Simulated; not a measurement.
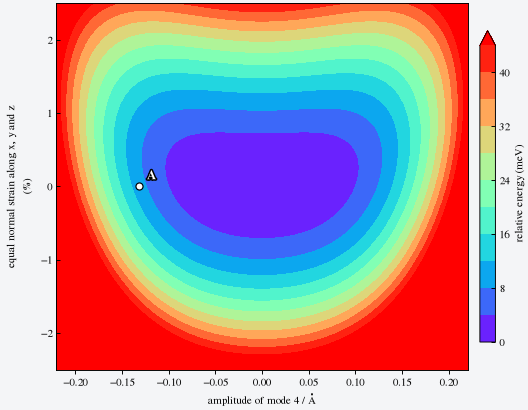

TePb (Fm-3m, No. 225; 2 atoms in the cell). The energy is mapped over a normal mode and a strain (zone-centre modes of the 2-atom cell of this scan) (x, y and z along the cube axes). First axis: amplitude of mode 4 (20 cm⁻¹), largest displacement in the unstrained cell. Second axis: equal normal strain along x, y and z. Nothing is relaxed (the pattern is fixed in fractional coordinates). The grid has 11 × 7 points; 42 points were computed and 35 follow by symmetry. Points are written as (first, second). Energies: meV per cell, counted from the lowest grid point. Computed with DFT PBE, scalar-relativistic, plane waves, PAW. Settings: cutoff 420 eV, k-mesh 8×8×8, gaussian smearing 0.05 eV, no spin polarisation.

Drawn: filled contours, one colour for all values above the top of the scale, the point A. Between grid points the surface is interpolated.

**Is A at rest? If not, where is it pushed?**

A, at (−0.132 Å, 0.00 %), is not a stationary point. The computed force is 250 meV for each Å towards larger values of the first coordinate and 6.4 meV for each 1 % towards larger values of the second coordinate.

Run time: the run behind this (2 atoms in its input) took 5.7 min of wall time on one thread of Intel Xeon Platinum 8488C (Sapphire Rapids). Command: `dft run input.yaml --threads 1 --pin off --max-ram 2048MiB --backend cpu --events-out ev --progress --plain --runs-dir out`. The host was shared, and the program was a development build.
